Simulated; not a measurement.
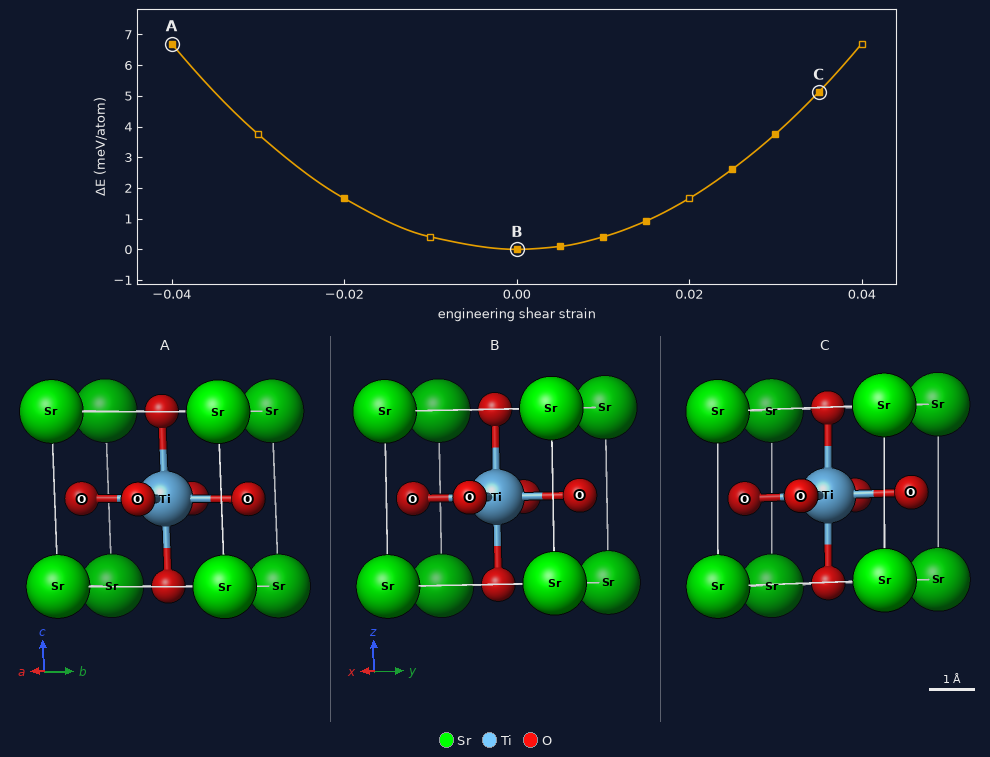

Energy scan for solid SrTiO3 (Pm-3m), in which the cell is strained in shear in the yz plane, with the atoms kept at their fractional coordinates. x, y and z are the Cartesian axes of the input. The lettered frames are marked on the plot. Hollow markers are points alike by symmetry, not computed again. The picture is a ball-and-stick view of the cell of the calculation, seen along the a axis, with a slight tilt.

Method: DFT PBE, scalar-relativistic, plane waves, PAW. (plane-wave cutoff 420 eV; k-point mesh 8 × 8 × 8; occupations gaussian; smearing width 0.05 eV; no spin polarisation). Energies (free energies at the smearing named) are counted from the relaxed crystal.

> What does the scan show?

Of the computed points the lowest is at the strain 0.00, 0.00 meV/atom. The curvature at zero strain, (1/V) d²E/dε², is about 110 GPa; it is C₄₄ with clamped ions. The distortion takes the space group from Pm-3m to Cmmm. At the strain −0.04 the cell of the drawing goes b 3.936 → 3.937 Å, c 3.936 → 3.937 Å, α 90.0° → 92.3°.

Timing: 9 of the runs behind this (PBE single point; inputs of 5 atoms) took 4.5 to 9.9 s of wall time each (median 8.7 s), on one thread of Intel Xeon Platinum 8259CL (Skylake/Cascade Lake). The hosts were shared, and the program was a development build.
